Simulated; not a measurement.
# MgTe: a jump into a vacancy on the Mg sites

This session takes MgTe and sets out to estimate the barrier for vacancy migration on the Mg sites.

Computed with an electronic-structure code (DFT PBEsol, scalar-relativistic, plane waves, PAW, unless a step's input says otherwise).

2 further runs of the same task are left out: 2 set aside as unsound or not needed.

### Step 1. The structure to begin with

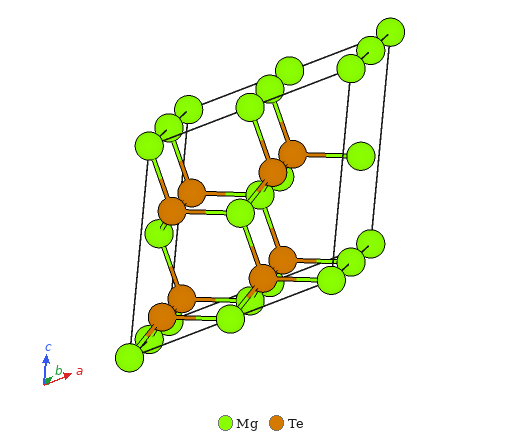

Start, viewed slightly off an axis; magnesium green, tellurium orange. Atoms on the faces are drawn again on the opposite ones.

Coordinates:

```cif
data_structure
_symmetry_space_group_name_H-M 'P 1'
_symmetry_Int_Tables_number 1
_cell_length_a 9.1059
_cell_length_b 9.1059
_cell_length_c 9.1059
_cell_angle_alpha 60.000
_cell_angle_beta 60.000
_cell_angle_gamma 60.000
_cell_volume 533.90
loop_
_atom_site_label
_atom_site_type_symbol
_atom_site_fract_x
_atom_site_fract_y
_atom_site_fract_z
_atom_site_occupancy
Mg1 Mg 0.00000 0.50000 0.50000 1
Mg2 Mg 0.50000 0.00000 0.50000 1
Mg3 Mg 0.50000 0.50000 0.50000 1
Mg4 Mg 0.00000 0.00000 0.00000 1
Mg5 Mg 0.00000 0.50000 0.00000 1
Mg6 Mg 0.50000 0.00000 0.00000 1
Mg7 Mg 0.50000 0.50000 0.00000 1
Te1 Te 0.12500 0.12500 0.12500 1
Te2 Te 0.12500 0.62500 0.12500 1
Te3 Te 0.62500 0.12500 0.12500 1
Te4 Te 0.62500 0.62500 0.12500 1
Te5 Te 0.12500 0.12500 0.62500 1
Te6 Te 0.12500 0.62500 0.62500 1
Te7 Te 0.62500 0.12500 0.62500 1
Te8 Te 0.62500 0.62500 0.62500 1
```

It goes back to an entry of the Materials Project, which need not be the stable form.

It is built from the cell relaxed beforehand with the same method (33.37 Å³/atom).

### Step 2. Setting up the jump

The supercell lacks one Mg atom, at fractional position (0.000, 0.000, 0.500), and holds 15 atoms. Atom 1 (Mg), 4.55 Å away, is to jump into the empty site. The cell is fixed.

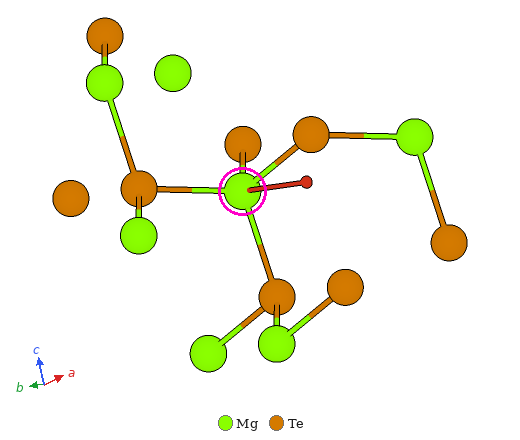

The start: atom 1 is ringed, and the arrow points to the vacancy. Each atom of the cell is drawn once, at one copy chosen for all pictures, so bonds across the cell's faces may be missing.

### Step 3. Relaxing around the vacancy

input.yaml reads:

```yaml
crystal:
  lattice:
    - [0.0, 6.4388576423, -6.4388576423]
    - [6.4388576423, 6.4388576423, 0.0]
    - [6.4388576423, 0.0, -6.4388576423]
  atoms:
    - { symbol: Mg, position: [0.0, 0.5, 0.5] }
    - { symbol: Mg, position: [0.5, 0.0, 0.5] }
    - { symbol: Mg, position: [0.5, 0.5, 0.5] }
    - { symbol: Mg, position: [0.0, 0.0, 1.0] }
    - { symbol: Mg, position: [0.0, 0.5, 1.0] }
    - { symbol: Mg, position: [0.5, 0.0, 1.0] }
    - { symbol: Mg, position: [0.5, 0.5, 1.0] }
    - { symbol: Te, position: [0.125, 0.125, 0.125] }
    - { symbol: Te, position: [0.125, 0.625, 0.125] }
    - { symbol: Te, position: [0.625, 0.125, 0.125] }
    - { symbol: Te, position: [0.625, 0.625, 0.125] }
    - { symbol: Te, position: [0.125, 0.125, 0.625] }
    - { symbol: Te, position: [0.125, 0.625, 0.625] }
    - { symbol: Te, position: [0.625, 0.125, 0.625] }
    - { symbol: Te, position: [0.625, 0.625, 0.625] }
basis:
  ecutwfc: 420
kpoints:
  mp_grid: { grid: [4, 4, 4] }
hamiltonian:
  xc: pbesol
scf:
  occupations: { method: gaussian, width: 0.05 }
output:
  forces: true
  stress: true
  eigenvalues: true
  write_density: true
  write_potential: true
  elf: true
  volumetric_format: npy
relax:
  adjacent_minimum: "off"
  f_tol: 0.02
  max_steps: 50
```

Launch:

```
> dft run input.yaml --threads 4 --pin off --max-ram 9216MiB --backend cpu --events-out ev --progress --plain --runs-dir out
```

The log of the run:

```text
Warning: output.stress: scf.convergence.dr2_threshold = 1e-7 eV (the SCF's general default) is looser than the 1.5e-9 eV advised for a printed stress (1e-10 eV for each atom of the cell: 15). What an SCF threshold leaves in a stress goes as its square root, and in the free energy as the threshold itself, and one threshold admits the most on a small cell: of the crystals measured, under no hybrid functional and no lock of the moments, on runs that ended without the residual-converged pass, on stresses that held no estimate of that error, the worst erred by over 100 MPa in a component at 1e-7 eV an atom and by under 5 at 1e-10. Every solve of this run answers to scf.convergence.dr2_threshold, and the tensor of one is reported: a single SCF on the reported geometry and on this run's grids (its basis.xc_grid and basis.ecutrho_ratio typed), with scf.convergence.dr2_threshold at 1.5e-9 eV or tighter, prints it and tightens no other solve. Else set scf.convergence.dr2_threshold to 1.5e-9 eV or tighter. The threshold is an SCF's pass mark: one that does not reach it within its budget of iterations ends unconverged, or closes short of it on a stop that the run arms, and scf.convergence.dr2_threshold's page says what that costs each kind of run
Warning: RAYON_NUM_THREADS=4 ignored (pool sized by the plan → 4); use --threads N
Engine: dft, aarch64-unknown-linux-gnu
Pseudopotentials: kind: paw
Pseudopotential: Mg, paw, valence charge 10, recommended cutoff 420 eV (normal), Mg.paw
Pseudopotential: Te, paw, valence charge 16, recommended cutoff 420 eV (normal), Te.paw
Functional definition: PBEsol
  exchange = pbesol_x
  correlation = pbesol_c
Crystal: 15 atoms, lattice volume = 533.896 Å³
Basis set: ecut = 420 eV, 10417 PW (Γ), exchange–correlation on 128×128×128 points (8 copies of the dense FFT grid, shifted against one another)
Bands: 119, of which v1, the nominal top of the filled ones, is band 99 counted from 1 (98 counted from 0)
Symmetry: 24 space group operations
Space group: F-43m (ITA 216), of the structure as read, at distance tolerance 8.1e-5 Å
k-points: 8 of 64 (time reversal used)
Non-local potential: Mg, projectors of the file, l = 0: 3, l = 1: 2, l = 2: 1
Non-local potential: Te, projectors of the file, l = 0: 2, l = 1: 2, l = 2: 2, l = 3: 2
PAW form: soft (Blöchl's): semilocal exchange-correlation on the pseudo side does not see the compensation charge
PAW frozen core: Mg, regenerated for the run's functional, and the local potential with it (the file was generated under x = pbe(κ = 0.804, μ = 0.2195149727645171), c = pbe(β = 0.06672455060314922))
PAW frozen core: Te, regenerated for the run's functional, and the local potential with it (the file was generated under x = pbe(κ = 0.804, μ = 0.2195149727645171), c = pbe(β = 0.06672455060314922))
PAW one-centre angular grid: Mg, 110 points (default); XC on 64 Gauss nodes
PAW one-centre angular grid: Te, 590 points (default); XC on 64 Gauss nodes
Initial density: superposition of atomic densities (neutral atoms: chi_scale 0, normalization atom), corrected by the library's trained network
Initial wavefunctions: pseudopotential atomic-orbital guess
Functional: x = pbesol(κ = 0.804, μ = 0.12345679012345678), c = pbesol(β = 0.046)
SCF iter   1: F=—  HF=-68605.665590 eV  |F-HF|=—  |Δ(HF+E_count)|=         —  Δρ=2.44e-3  dr2=8.91e-2  ethr=1.77e-3  ⟨swp⟩=6.5  Hψ=3640  notcnv=0  defer=74
preconditioner: auto → LDOS  [insulator: Δε(μ)=0.066 eV  Ē_g=8.162 eV  σ=0.050 eV  W_gap=0.54  n_scr=112 (ndim 8)  ℏωp=12.7 eV  f_vac=0.115  D(μ)=12.16/eV (n_scr^D=64)  ε∞_Penn≈3.4  β→1.0]
SCF iter   2: F=—  HF=-68605.641770 eV  |F-HF|=—  |Δ(HF+E_count)|=   2.38e-2  Δρ=1.18e-3  dr2=9.84e-3  ethr=4.50e-5  ⟨swp⟩=3.0  Hψ=1953  notcnv=0  defer=98
SCF iter   3: F=—  HF=-68605.639912 eV  |F-HF|=—  |Δ(HF+E_count)|=   1.86e-3  Δρ=5.96e-4  dr2=8.33e-3  ethr=4.97e-6  ⟨swp⟩=2.2  Hψ=1664  notcnv=0  defer=98
SCF iter   4: F=—  HF=-68605.638066 eV  |F-HF|=—  |Δ(HF+E_count)|=   1.85e-3  Δρ=2.66e-4  dr2=5.41e-4  ethr=4.21e-6  ⟨swp⟩=2.0  Hψ=1201  notcnv=0  defer=98
SCF iter   5: F=—  HF=-68605.637848 eV  |F-HF|=—  |Δ(HF+E_count)|=   2.18e-4  Δρ=9.55e-5  dr2=8.46e-5  ethr=2.73e-7  ⟨swp⟩=2.0  Hψ=1625  notcnv=0  defer=98
SCF iter   6: F=—  HF=-68605.637840 eV  |F-HF|=—  |Δ(HF+E_count)|=   8.03e-6  Δρ=4.08e-5  dr2=1.54e-5  ethr=4.27e-8  ⟨swp⟩=2.0  Hψ=1569  notcnv=0  defer=98
SCF iter   7: F=-68605.637837 eV  HF=-68605.637837 eV  |F-HF|=3.12e-7  |Δ(HF+E_count)|=   2.81e-6  Δρ=1.23e-5  dr2=1.01e-6  ethr=5.05e-9  ⟨swp⟩=21.6  Hψ=10500  notcnv=0
SCF 1 converged in 7 iterations: F = -68605.637837 eV  dr2 = 1.01e-6
relax step   1: F+E_penalty+E_count = -68605.63783679 eV  Δ(F+E_penalty+E_count) = +0.000e0 eV  max|allowed force component| = 4.986e-2 eV/Å  Δτ_max = 0.0000 Å  (7 SCF iters, dr2 threshold 1.00e-5 eV, accepted)
[... 13 lines left out ...]
relax step   2: F+E_penalty+E_count = -68605.65056934 eV  Δ(F+E_penalty+E_count) = -1.273e-2 eV  max|allowed force component| = 1.836e-2 eV/Å  Δτ_max = 0.0605 Å  (8 SCF iters, accepted)
[... 9 lines left out ...]
relax step   3: F+E_penalty+E_count = -68605.65146641 eV  Δ(F+E_penalty+E_count) = -8.971e-4 eV  max|allowed force component| = 1.523e-2 eV/Å  Δτ_max = 0.0253 Å  (7 SCF iters, accepted)
SCF converged after 7 iterations
Free energy (F): -68605.651466 eV
Harris-Foulkes:  -68605.651466 eV  (|F-HF|=5.05e-9)
Internal energy: -68605.637179 eV  (E = F + TS)
E sigma→0 (E₀):  -68605.644323 eV
Entropy (-TS):   -0.014287 eV (-0.952 meV/atom)
Fermi energy:    3.932606 eV
--- Per-component energies (eV) ---
  E_band       = -5062.774673
  E_kinetic    = 1972.533027
  E_local      = -25158.755721  (includes V_loc(G=0)·N_el)
  E_nonlocal   = -1785.598549
  E_hartree    = 12118.695381
  E_xc         = -1182.620242
  E_vxc        = -1087.279752  (∫ρ·V_xc dr)
  E_paw        = -38652.607780  (= ΣΔE_a)
  E_vpaw       = -3241.063351  (= ΣTr[D̂ρ^β])
  E_aug_tail   = -0.001510  (compensation charges beyond the density's cutoff)
  E_ewald      = -15920.692342
  E_core_change = 3.410557  (= ΣΔE_core)
  E_smearing   = -0.014287  (= −TS)
  E_closure    = -0.000000  (closes the sum)
  Σ components = -68605.651466   (vs F -68605.651466, Δ=0.00e0)
--- Forces (eV/Å), atoms counted from 1 ---
  atom   1  Mg     0.00000000     0.00000000     0.01170271
  atom   2  Mg    -0.01170271     0.00000000     0.00000000
  atom   3  Mg     0.00000000     0.01170271     0.00000000
  atom   4  Mg     0.00000000    -0.01170271     0.00000000
  atom   5  Mg     0.01170271     0.00000000     0.00000000
  atom   6  Mg     0.00000000     0.00000000    -0.01170271
  atom   7  Mg     0.00000000     0.00000000     0.00000000
  atom   8  Te     0.00110805    -0.00110805    -0.00110805
  atom   9  Te    -0.01523262     0.01523262    -0.01523262
  atom  10  Te     0.01523262     0.01523262     0.01523262
  atom  11  Te    -0.01523262    -0.01523262     0.01523262
  atom  12  Te    -0.00110805    -0.00110805     0.00110805
  atom  13  Te     0.00110805     0.00110805     0.00110805
  atom  14  Te    -0.00110805     0.00110805    -0.00110805
  atom  15  Te     0.01523262    -0.01523262    -0.01523262
  max |Σ_I F_I| component: 3.89e-16 eV/Å
--- Stress (GPa, compression-positive) ---
       -0.936877      -0.000000      -0.000000
        0.000000      -0.936877       0.000000
       -0.000000       0.000000      -0.936877
  P = ⅓ Tr σ = -0.9369 GPa (-9.369 kbar)
--- Band table (eV; the first three rows and the last of 8) ---
  k-point 0: bands = ["-70.8424", "-70.8373", "-70.8373", "-70.8373", "-70.8373", "-70.8373", "-70.8373", "-37.7841", "-37.7841", "-37.7841", "-37.7802", "-37.7802", "-37.7802", "-37.7801", "-37.7801", "-37.7801", "-37.7791", "-37.7791", "-37.7791", "-37.7791", "-37.7791", "-37.7791", "-37.7777", "-37.7776", "-37.7776", "-37.7776", "-37.7775", "-37.7775", "-31.4321", "-31.4316", "-31.4316", "-31.4316", "-31.4187", "-31.4187", "-31.4185", "-31.4185", "-31.4185", "-31.4180", "-31.4180", "-31.4180", "-31.3747", "-31.3747", "-31.3747", "-31.3747", "-31.3747", "-31.3745", "-31.3745", "-31.3745", "-31.2171", "-31.2171", "-31.2169", "-31.2169", "-31.2169", "-31.2165", "-31.2165", "-31.2165", "-31.2140", "-31.2131", "-31.2131", "-31.2131", "-31.2071", "-31.2071", "-31.2071", "-31.2071", "-31.2071", "-31.2067", "-31.2067", "-31.2067", "-6.3391", "-5.7727", "-5.7727", "-5.7727", "-5.7185", "-5.5565", "-5.5565", "-5.5565", "0.6841", "0.6841", "0.6841", "0.6928", "0.8293", "0.8293", "1.7655", "2.6843", "2.6843", "2.6843", "2.8741", "2.8741", "2.8741", "3.4572", "3.4572", "3.4572", "3.5010", "3.5010", "3.7036", "3.7036", "3.7036", "4.1167", "4.1167", "4.1167", "6.3536", "6.7769", "6.7769", "6.7769", "7.1581", "7.1581", "7.1581", "7.2314", "7.4460", "7.4460", "8.7662", "9.3690", "9.3690", "9.3690", "9.4067", "9.4067", "9.4067", "9.5583", "9.5583"]
[... 3 lines left out ...]
--- Relaxed structure (3 steps of the walk, 3 accepted, 0 SCFs on fresh bases) ---
  F+E_penalty+E_count = -68605.65146641 eV   max|allowed force component| = 1.523e-2 eV/Å
  atoms:
    - { symbol: Mg, position: [0.0016701504268960832, 0.49832984957310383, 0.501670150426896] }
    - { symbol: Mg, position: [0.4983298495731039, 0.0016701504268960554, 0.501670150426896] }
    - { symbol: Mg, position: [0.49832984957310383, 0.49832984957310383, 0.5016701504268961] }
    - { symbol: Mg, position: [0.001670150426896111, 0.0016701504268960554, 0.9983298495731038] }
    - { symbol: Mg, position: [0.0016701504268960554, 0.49832984957310394, 0.9983298495731039] }
    - { symbol: Mg, position: [0.4983298495731039, 0.001670150426896, 0.9983298495731039] }
    - { symbol: Mg, position: [0.49999999999999994, 0.4999999999999999, 0.9999999999999998] }
    - { symbol: Te, position: [0.12115008014109503, 0.12115008014109502, 0.13654975957671484] }
    - { symbol: Te, position: [0.12407749784541094, 0.6253075007181963, 0.12530750071819635] }
    - { symbol: Te, position: [0.6253075007181963, 0.12407749784541094, 0.12530750071819635] }
    - { symbol: Te, position: [0.6253075007181962, 0.6253075007181963, 0.1253075007181964] }
    - { symbol: Te, position: [0.12115008014109502, 0.12115008014109502, 0.621150080141095] }
    - { symbol: Te, position: [0.12115008014109507, 0.6365497595767147, 0.6211500801410949] }
    - { symbol: Te, position: [0.6365497595767148, 0.12115008014109507, 0.6211500801410949] }
    - { symbol: Te, position: [0.6253075007181962, 0.6253075007181963, 0.6240774978454112] }
```

Run time: 57 s. Hardware: 4 threads of Arm Neoverse V1, shared host; peak memory 1.6 GiB.

Relaxation path:

| step | E - E(step 1) (eV/cell) | largest force component (eV/Å) |
| --- | --- | --- |
| 1 | 0.0000 | 0.0499 |
| 2 | -0.0127 | 0.0184 |
| 3 | -0.0136 | 0.0152 |

Step 1 is the start.

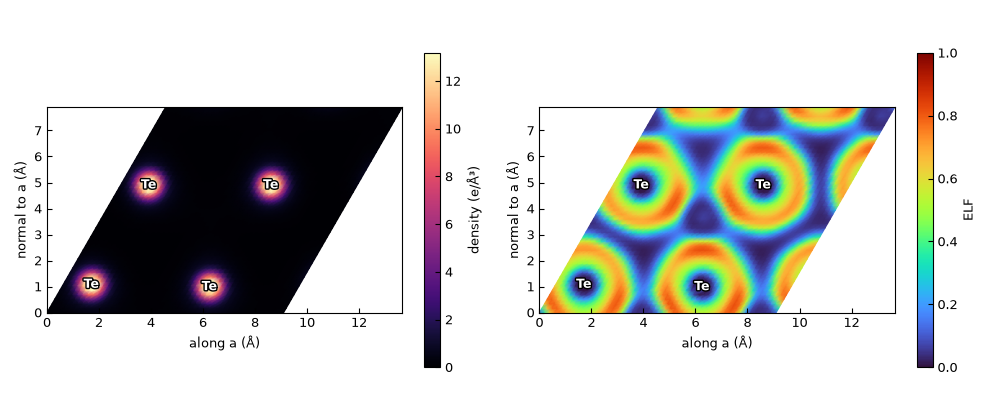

Density (left) and ELF (right) in a lattice plane of the grid's cell (edges 9.11 and 9.11 Å, at 0.121 of the third edge), which holds Te. Only atoms in the plane are labelled; the density scale stops at 13.18 e/Å³. Both are smooth fields of the valence electrons: close to the nuclei they are not physical.

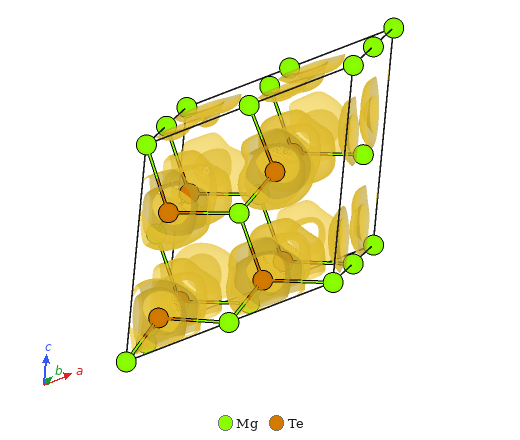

Surface of ELF = 0.67, drawn in one cell.

Maxima of ELF outside the ion cores: 0.84 on the Te–Mg line, 1.3 Å from Te; 0.73 beside Te, off the lines to its neighbours, 1.4 Å from Te.

(Continued in part 2 of 4.)
